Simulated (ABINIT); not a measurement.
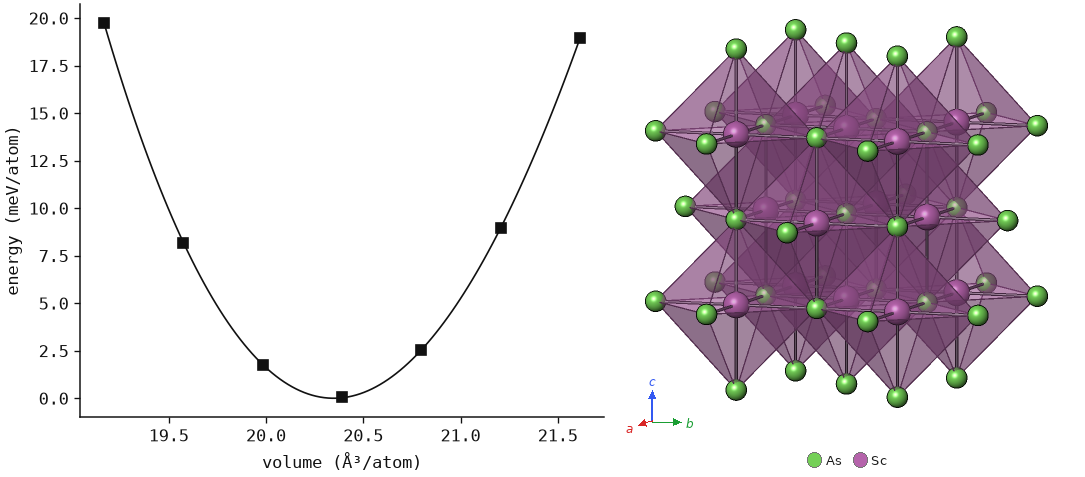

The picture above shows the energy against volume for ScAs, space group Fm-3m (No. 225). The conventional cell is drawn beside the plot.

Starting cell:
```xyz
2
Lattice="0.0000 2.7320 2.7320 2.7320 0.0000 2.7320 2.7320 2.7320 0.0000" Properties=species:S:1:pos:R:3 pbc="T T T"
As    2.7320    2.7320    2.7320
Sc    0.0000    0.0000    0.0000
```

Computed with ABINIT 10.8.3: plane-wave DFT, no spin polarisation; energies at scaled volumes of the given cell, shape and fractions fixed, counted from the fit's minimum, third-order Birch-Murnaghan fit. Level: revPBE with D3.

```json
{"setting": "k mesh", "value": "8×8×8"}
{"setting": "occupations", "value": "Fermi–Dirac"}
{"setting": "smearing width", "value": "0.05 eV"}
{"setting": "potentials", "value": "JTH PAW PBE v2.0"}
{"setting": "wave cutoff", "value": "408.2 eV"}
{"setting": "program settings", "value": "ecut fine grid 816.342 eV"}
```

This calculation gives: equilibrium volume 20.35 Å³/atom and bulk modulus 84.4 GPa.

Now the level changes from revPBE with D3 to revPBE with D3(BJ). The second calculation uses k mesh 8×8×8. Predict the effect.

The equilibrium volume falls from 20.35 to 19.44 Å³/atom (−4.5 %) and the bulk modulus rises from 84.4 to 95.6 GPa (+13 %).

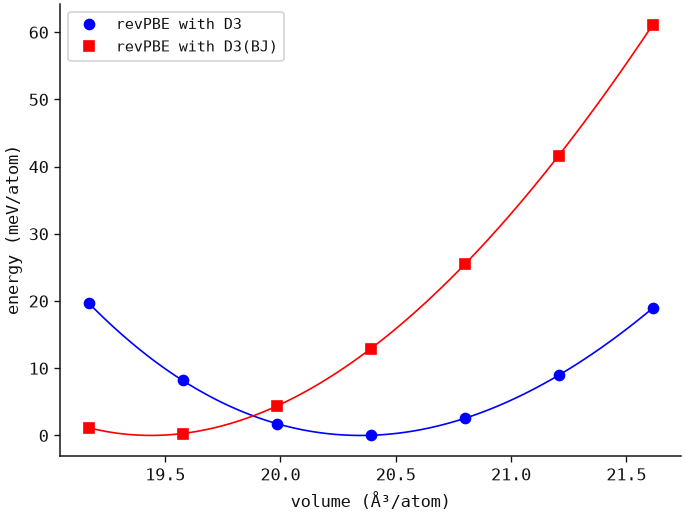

The two results together.

For both, limits of the calculation: pressures at fixed basis lie under the slope of the energies.

V0 and the bulk modulus come from third-order Birch–Murnaghan fits.

Wall-clock times with 2 atoms in the input: revPBE+D3 equation of state, 2.4 min; revPBE+D3(BJ) equation of state, 2.4 min. They ran on one thread of Arm Neoverse N1. Launch command: `abinit run.abi > log 2>&1`. Each time covers all that its run computed. The hosts were shared with other jobs, which can slow a run.
